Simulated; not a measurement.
Consider Ta3Ge.

```cif
data_structure
_symmetry_space_group_name_H-M 'P 1'
_symmetry_Int_Tables_number 1
_cell_length_a 6.4558
_cell_length_b 6.4558
_cell_length_c 6.4558
_cell_angle_alpha 90.000
_cell_angle_beta 90.000
_cell_angle_gamma 90.000
_cell_volume 269.06
loop_
_atom_site_label
_atom_site_type_symbol
_atom_site_fract_x
_atom_site_fract_y
_atom_site_fract_z
_atom_site_occupancy
Ta1 Ta 0.25000 0.25000 0.25000 1
Ta2 Ta 0.75000 0.75000 0.25000 1
Ta3 Ta 0.75000 0.25000 0.75000 1
Ta4 Ta 0.25000 0.75000 0.75000 1
Ta5 Ta 0.75000 0.25000 0.25000 1
Ta6 Ta 0.25000 0.75000 0.25000 1
Ta7 Ta 0.25000 0.25000 0.75000 1
Ta8 Ta 0.75000 0.75000 0.75000 1
Ta9 Ta 0.50000 0.00000 0.00000 1
Ta10 Ta 0.00000 0.50000 0.00000 1
Ta11 Ta 0.00000 0.00000 0.50000 1
Ta12 Ta 0.50000 0.50000 0.50000 1
Ge1 Ge 0.00000 0.00000 0.00000 1
Ge2 Ge 0.50000 0.50000 0.00000 1
Ge3 Ge 0.50000 0.00000 0.50000 1
Ge4 Ge 0.00000 0.50000 0.50000 1
```

Space group Fm-3m; computed without spin polarisation.

Theory: DFT PBEsol, scalar-relativistic, plane waves, PAW.

What will maps of the valence pseudo-density and electron localisation function show?

Answer. Ta–Ge (2.80 Å): the density is about 0.27 e/Å³ at the midpoint; the ELF is about 0.25 at the midpoint (no localised pair shows between them).
Ta–Ta (2.80 Å): ρ at the midpoint is about 0.37 e/Å³; the ELF is about 0.40 at the midpoint.
Ta–Ge (3.23 Å): ρ is about 0.2 e/Å³ halfway; the ELF is about 0.30 at the midpoint (no shared electron pair shows on this line).

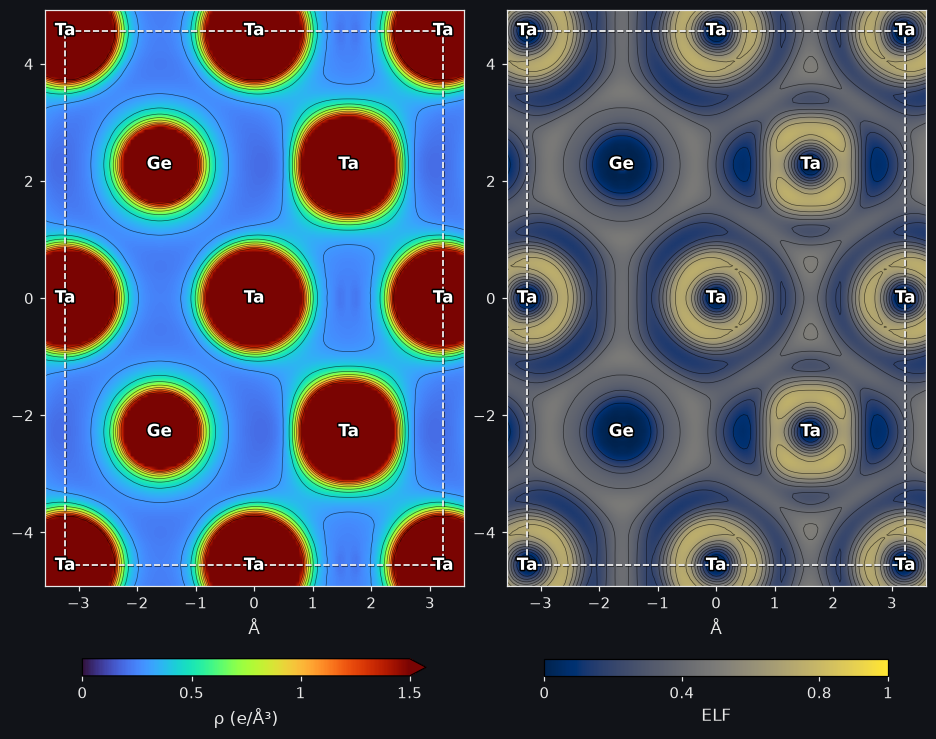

Computed valence pseudo-density and electron localisation function on the (110) plane of the conventional cell, in this order. 

The density is the valence pseudo-density of a PAW calculation; it isn't the true density close to the nuclei.

The PBEsol cell relaxation behind this (4 atoms in its input) took 41 s (wall time) on one thread of Arm Neoverse V1, with a peak memory of 0.43 GiB. The command was `dft run input.yaml --threads 1 --pin off --max-ram 2560MiB --backend cpu --events-out ev --progress --plain --runs-dir out`. The host was shared, so the time is rough. The program was a development build.
